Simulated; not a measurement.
**Mending a single-point calculation on InSe**

System: InSe (Cm, 4 atoms in the cell).
Method of the first run: DFT, PBEsol, plane waves, PAW.

The structure derives from an entry of the Crystallography Open Database. Text and figures count atoms from 1; the logs count them from 0 in places.

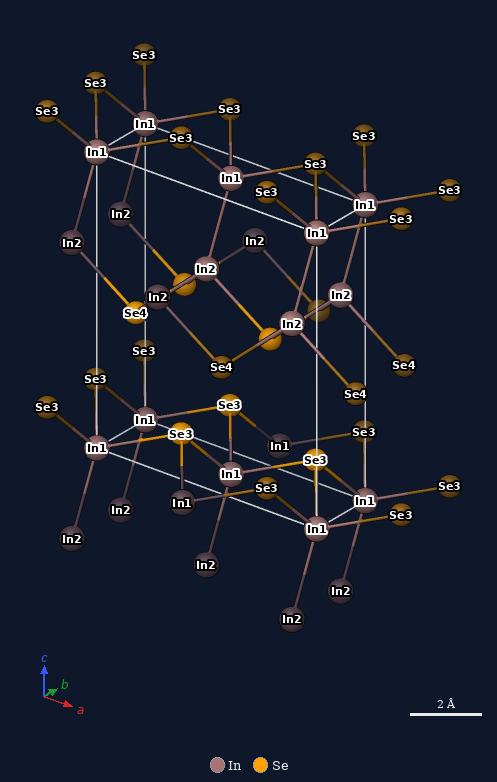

Figure 1. The structure as given in the input (ball-and-stick view of the cell 2 times as large as that of the calculation, set on its symmetry axes, seen slightly off an axis; neighbours outside the cell are drawn fainter; atoms are numbered from 1 in the order of the input).

## Input file, the first run
```yaml
crystal:
  lattice:
    - [1.9999996503, 1.1547003365, 8.31667]
    - [-1.9999996503, 1.1547003365, 8.31667]
    - [0.0, -2.309400673, 8.31667]
  atoms:
    - { symbol: INx, position: [0.0, 0.0, 0.0] }
    - { symbol: In, position: [0.1122, 0.1122, 0.1122] }
    - { symbol: Se, position: [0.6155, 0.6155, 0.6155] }
    - { symbol: Se, position: [0.8504047279, 0.8219779685, 0.8219779685] }
basis:
  ecutwfc: 420
kpoints:
  mp_grid: { grid: [12, 12, 12] }
hamiltonian:
  xc: pbesol
scf:
  occupations: { method: gaussian, width: 0.03 }
  max_iter: 75
output:
  forces: true
  eigenvalues: true
  stress: true
```

Launched with:
```bash
dft run input.yaml --threads 2 --pin off --max-ram 5120MiB --backend cpu --events-out ev --progress --plain --runs-dir out
```

Hardware: 2 threads of AMD EPYC (Zen 5), 32 GiB of memory available, shared host.

## Output (the first run)
```
Error: YAML parse error: error: line 7 column 17: `INx` is not an element symbol (H … Og, case-exact)
 --> <input>:7:17
  |
5 |     - [0.0, -2.309400673, 8.31667]
6 |   atoms:
7 |     - { symbol: INx, position: [0.0, 0.0, 0.0] }
  |                 ^ `INx` is not an element symbol (H … Og, case-exact)
8 |     - { symbol: In, position: [0.1122, 0.1122, 0.1122] }
9 |     - { symbol: Se, position: [0.6155, 0.6155, 0.6155] }
  |
```

> Diagnose this run and give a change of the input that cures it.

A setting was made wrong on purpose: an unknown element (`crystal.atoms[0].symbol`). The program refused the input: “YAML parse error: error: line 7 column 17: `INx` is not an element symbol (H … Og, case-exact) --> <input>:7:17 | 5 | - [0.0, -2.309400673, 8.31667] 6 | atoms: 7 | - { symbol: INx, position: [0.0, 0.0, 0.0] } | ^ `INx` is not an element symbol (H … Og, case-exact) 8 | - { symbol: In, position: [0.1122, 0.1122, 0.1122] …”

A run of the same system that converges differs from this input as follows (lines with − go, lines with + come):
```diff
-    - { symbol: INx, position: [0.0, 0.0, 0.0] }
+    - { symbol: In, position: [0.0, 0.0, 0.0] }
-  max_iter: 75
```

## Output, shortened to warnings, some set-up lines, iterations and results (the second run)
```
Basis set: ecut = 420 eV, 2283 PW (Γ), FFT grids on a1−a3, a2−a3, a3, exchange–correlation on 54×54×120 points (8 copies of the dense FFT grid, shifted against one another)
Symmetry: 2 space group operations
k-points: 476 of 1728 (time reversal used)
Initial density: superposition of atomic densities (neutral atoms: chi_scale 0, normalization atom), corrected by the library's trained network
[...]
SCF iter   1: F=—  HF=-21901.153905 eV  |F-HF|=—  |Δ(HF+E_count)|=         —  Δρ=4.13e-3  dr2=4.34e-2  ethr=1.77e-3  ⟨swp⟩=6.8  Hψ=70532  notcnv=0
SCF iter   2: F=—  HF=-21901.142551 eV  |F-HF|=—  |Δ(HF+E_count)|=   1.14e-2  Δρ=1.57e-3  dr2=2.98e-3  ethr=7.47e-5  ⟨swp⟩=2.7  Hψ=23576  notcnv=0  defer=553
SCF iter   3: F=—  HF=-21901.142102 eV  |F-HF|=—  |Δ(HF+E_count)|=   4.49e-4  Δρ=6.61e-4  dr2=6.17e-4  ethr=5.14e-6  ⟨swp⟩=2.1  Hψ=25034  notcnv=0  defer=77
SCF iter   4: F=—  HF=-21901.142159 eV  |F-HF|=—  |Δ(HF+E_count)|=   5.60e-5  Δρ=2.04e-4  dr2=5.82e-5  ethr=1.06e-6  ⟨swp⟩=2.0  Hψ=19342  notcnv=0  defer=77
SCF iter   5: F=—  HF=-21901.142194 eV  |F-HF|=—  |Δ(HF+E_count)|=   3.51e-5  Δρ=4.73e-5  dr2=4.16e-6  ethr=1.00e-7  ⟨swp⟩=2.0  Hψ=27531  notcnv=0  defer=77
SCF iter   6: F=—  HF=-21901.142194 eV  |F-HF|=—  |Δ(HF+E_count)|=   1.95e-8  Δρ=2.42e-5  dr2=8.07e-7  ethr=7.17e-9  ⟨swp⟩=2.0  Hψ=27539  notcnv=0  defer=77
SCF iter   7: F=-21901.142195 eV  HF=-21901.142195 eV  |F-HF|=4.53e-8  |Δ(HF+E_count)|=   9.30e-7  Δρ=6.22e-6  dr2=5.89e-8  ethr=1.72e-10  ⟨swp⟩=3.7  Hψ=67425  notcnv=0
SCF 1 converged in 7 iterations: F = -21901.142195 eV  dr2 = 5.89e-8
SCF converged after 7 iterations
Free energy (F): -21901.142195 eV
Harris-Foulkes:  -21901.142195 eV  (|F-HF|=4.53e-8)
Internal energy: -21901.142195 eV  (E = F + TS)
E sigma→0 (E₀):  -21901.142195 eV
Fermi energy:    7.502087 eV
--- Per-component energies (eV) ---
  E_band       = -910.134616
  E_kinetic    = 722.992550
  E_local      = -7833.501954  (includes V_loc(G=0)·N_el)
  E_nonlocal   = -448.406293
  E_hartree    = 3607.158709
  E_xc         = -632.905651
  E_vxc        = -395.007081  (∫ρ·V_xc dr)
  E_paw        = -11904.089933  (= ΣΔE_a)
  E_vpaw       = -170.527964  (= ΣTr[D̂ρ^β])
  E_aug_tail   = -0.001154  (compensation charges beyond the density's cutoff)
  E_ewald      = -5414.877173
  E_core_change = 2.488706  (= ΣΔE_core)
  E_smearing   = -0.000000  (= −TS)
  E_closure    = -0.000000  (closes the sum)
  Σ components = -21901.142195   (vs F -21901.142195, Δ=0.00e0)
--- Forces (eV/Å), atoms counted from 1 ---
  atom   1  In     0.01293874     0.00747018     0.15416201
  atom   2  In     0.23990573     0.13850964     0.04241783
  atom   3  Se     0.01014627     0.00585795     0.00583185
  atom   4  Se    -0.26299046    -0.15183762    -0.20243485
  max |Σ_I F_I| component: 2.32e-5 eV/Å
--- Stress (GPa, compression-positive) ---
       -0.043351      -0.282850      -0.488677
       -0.282850       0.283255      -0.282138
       -0.488676      -0.282137      -0.467830
  P = ⅓ Tr σ = -0.0760 GPa (-0.760 kbar)
```

## The two runs side by side

| quantity | the first run | the second run |
| --- | --- | --- |
| outcome | refused | converged |
| free energy per atom (eV) | – | −5475.2855 |
| gap on the mesh (eV) | – | 0.32 |
| pressure (GPa) | – | −0.08 |
| volume per atom (Å³) | – | 28.81 |
| largest force (eV/Å) | – | 0.365 |
| SCF iterations | – | 7 |
| irreducible k-points | – | 476 |
| plane waves at Γ | – | 2283 |
